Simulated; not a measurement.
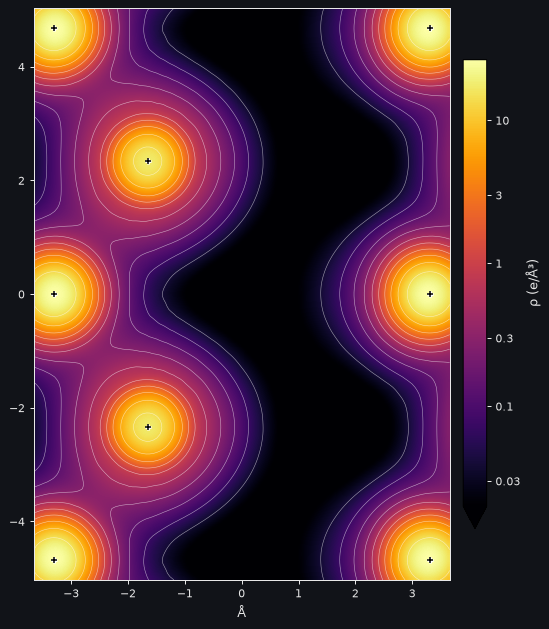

The valence charge density (pseudo) on a plane through atoms (crosses mark nuclei in the plane).

Method: DFT PBE, scalar-relativistic, plane waves, PAW.

Candidates:
A. Cd₁₆Te₁₅As (cell charge −1, with a compensating background) (cell with a defect), a = 11.46 Å, b = 11.46 Å, c = 11.46 Å, α = 109.47°, β = 109.47°, γ = 109.47°. 
B. CdTe, a = 6.62 Å, b = 6.62 Å, c = 6.62 Å, α = 90.00°, β = 90.00°, γ = 90.00°. Space group F-43m.
C. LiNO₃, a = 4.76 Å, b = 4.76 Å, c = 15.44 Å, α = 90.00°, β = 90.00°, γ = 120.00°. Space group R-3c; a structure from a database of computed crystals, not necessarily the ambient phase.

**Which system is this?**

Candidate B: CdTe on the (110) plane of the conventional cell, which holds Cd and Te. Cd–Te (2.87 Å): the density is about 0.32 e/Å³ at the midpoint.

Wall times: PBE cell relaxation (2 runs, 2 to 10 atoms), 11 to 29 s each on 2 to 4 threads; PBE relaxation (32 atoms), 2.2 min on 8 threads. They ran on various Intel Xeon processors. This isn't a like-for-like benchmark. The hosts were shared, and the program was a development build.
